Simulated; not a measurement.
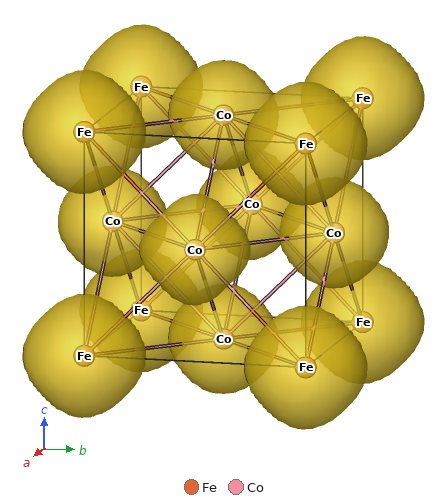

Figure. FeCo$_{3}$. Isosurface of the spin density at +0.1 e/Å³ (yellow), seen slightly off an axis. Sticks mark near contacts.

Space group Pm-3m; a cell that goes back to a database of computed crystals (as listed there, or changed since), not necessarily the ambient phase; the SCF solution may not be the lowest one; PAW files of the earlier set (soft_1); spin-polarised.

Theory: DFT LDA, scalar-relativistic, plane waves, PAW.

The density is the valence pseudo-density of a PAW calculation; it isn't the true density close to the nuclei.

**Which atoms carry the moments, and with what signs?**

The largest spin moments sit on Fe: +2.2 μB; Co: +1.4 μB (×3) in one cell of 4 atoms: parallel moments (a ferromagnetic arrangement) in this solution. The cell of the calculation (4 atoms) carries 6.3 μB of net spin moment.

Run time: a run of the LDA single point behind this (4 atoms in its input) took 19 s of wall time on 4 threads of Arm Neoverse V1, with a peak memory of 0.65 GiB. The host was shared, so the time is rough. The program was a development build.
